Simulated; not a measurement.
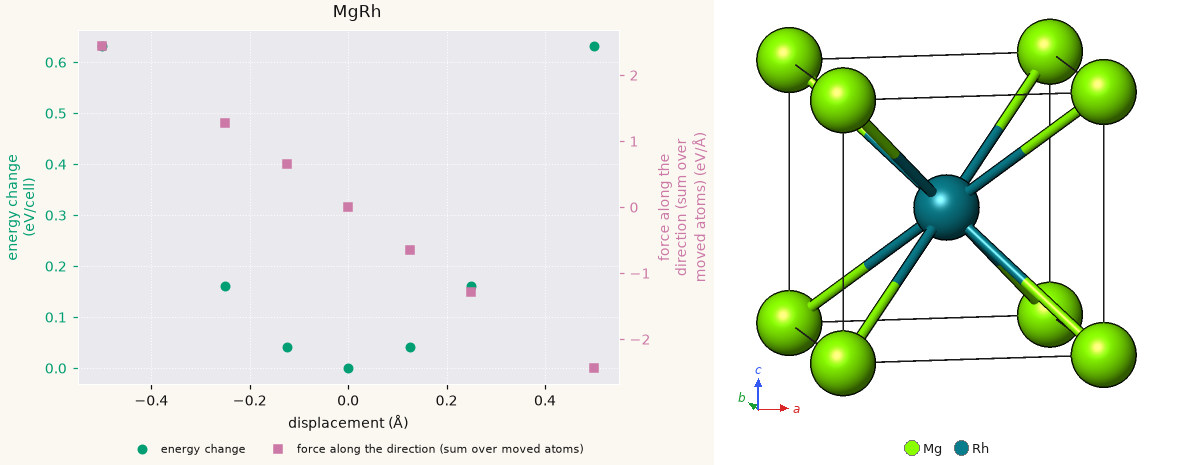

Plotted: energy change and force along the direction (sum over moved atoms) against displacement for MgRh, space group Pm-3m (No. 221). The cell is drawn beside the plot.

The given structure:
```xyz
2
Lattice="3.0992 0.0000 0.0000 0.0000 3.0992 0.0000 0.0000 0.0000 3.0992" Properties=species:S:1:pos:R:3 pbc="T T T"
Mg    0.0000    0.0000    0.0000
Rh    1.5496    1.5496    1.5496
```

How it was computed, with an electronic-structure code: all atoms of one element of a crystal moved along a line, all else fixed, by plane-wave density functional theory with PAW datasets, free energies less that of the undisturbed cell; scalar-relativistic. Level: LDA, no spin polarisation.

```tsv
setting	value
wave cutoff	420 eV
k mesh	16×16×16
occupations	Gaussian
smearing width	0.15 eV
k shift	(0, 0, 0) (mesh steps)
start	as given
moved element	Mg
direction	(0, 0, 1) (Cartesian unit vector)
```

The points at displacement −0.375, −0.125, 0.25 and 0.5 follow from computed ones by symmetry.

The points at displacement −0.3750 Å, 0.3750 Å and 0.4375 Å are left out of the plot. What values does the calculation give there?

| displacement (Å) | energy change (eV/cell) | force along the direction (sum over moved atoms) (eV/Å) |
| --- | --- | --- |
| −0.3750 | 0.3601 | 1.89 |
| 0.3750 | 0.3601 | −1.89 |
| 0.4375 | 0.4871 | −2.17 |

Caveats: reference crystal is not relaxed.

Run times: 6 of the runs behind this (LDA single point; inputs of 2 atoms) took 5.1 to 21 s of wall time each (median 21 s), on one thread (processor not recorded). The program was a development build.
